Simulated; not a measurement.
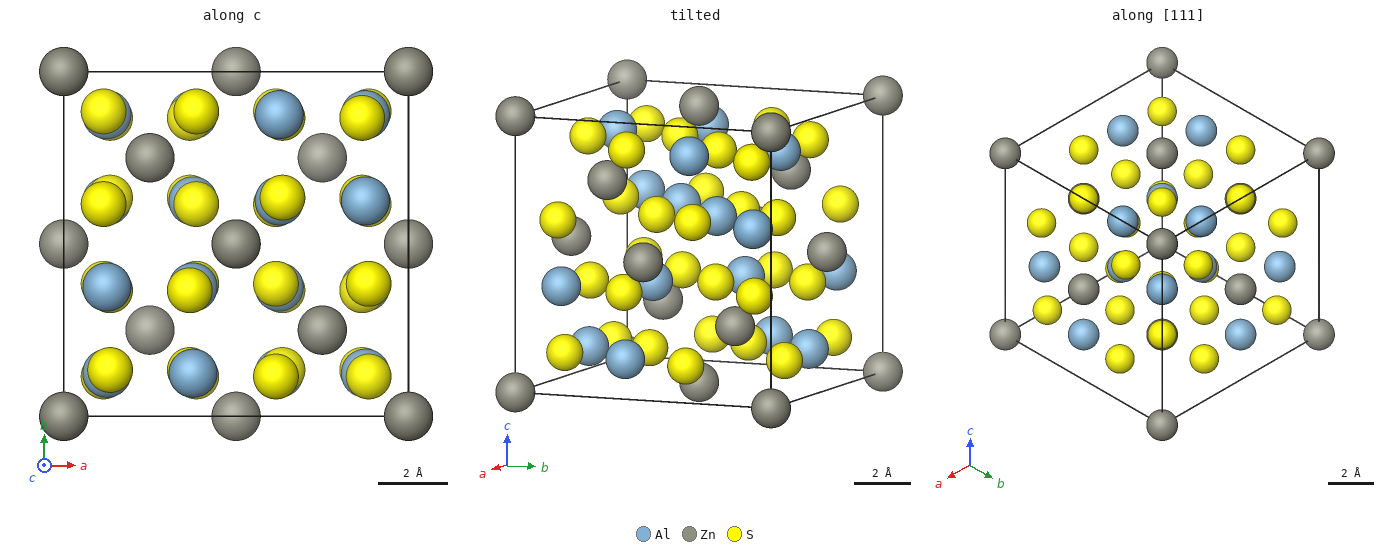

View along the c axis, slightly off an axis and along [111], drawn as a spheres-only model. The parallelepiped is the conventional unit cell.

Size of the cell: a = 10.005 Å, b = 10.005 Å, c = 10.005 Å, α = 90.00°, β = 90.00°, γ = 90.00°.

The composition is Al2ZnS4.

Q: What kind of lattice is this?

A: Face-centred cubic.

Q: Which space group does it belong to?

A: Fd-3m (No. 227), with Al on 16d, Zn on 8a and S on 32e.

Q: Which textbook structure type do you recognise?

A: Spinel.

Starting structure: a structure as deposited in the Crystallography Open Database. The atoms were relaxed in a fixed cell with the program, DFT, PBE, plane-wave PAW, scalar-relativistic.

Time and hardware: the run behind this (14 atoms in its input) took 30 s (wall time) on one thread of Arm Neoverse V2. The host was shared, so the time is rough. The program was a development build.
